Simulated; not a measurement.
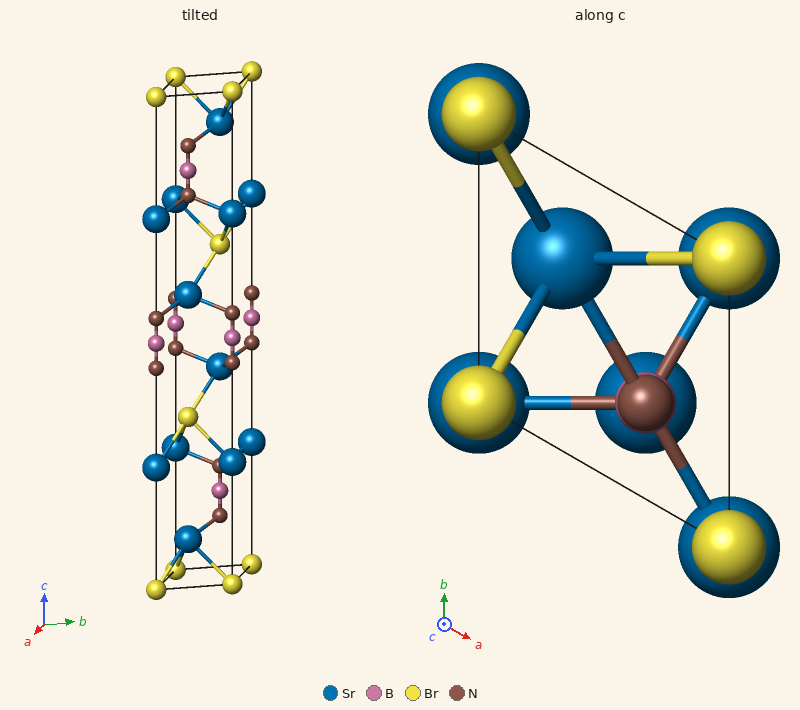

Ball-and-stick drawing of the structure, looking slightly off an axis and along the c axis. The outline marks the conventional unit cell.

**Work out the formula from the picture.**

Sr2BBrN2. The cell holds 6 Sr, 3 B, 3 Br, 6 N, counting shared atoms by their share.

**What lattice type does the structure have?**

Rhombohedral (trigonal R) lattice; the crystal system is trigonal.

**Give the space group.**

R-3m (No. 166), with Sr on 6c, B on 3b, Br on 3a and N on 6c.

**What is B bonded to?**

Each B has two N in a linear arrangement.

**How far does the bonding extend?**

With all bonds counted the structure is a three-dimensional framework. Leaving out the bonds to Sr, what remains is separate BN2 groups.

Starting structure: a structure listed in the Materials Project. Earlier steps of the study, as a rule a relaxation of our own, may have changed the cell and positions, so they can lie some per cent off the listed ones. It went into a calculation with the program.

Cost: the r2SCAN0 single point behind this (6 atoms in its input) took 2 min (wall time) on 4 threads of Arm Neoverse V1, with a peak memory of 3.2 GiB. The host was shared with other jobs. The program was a development build.
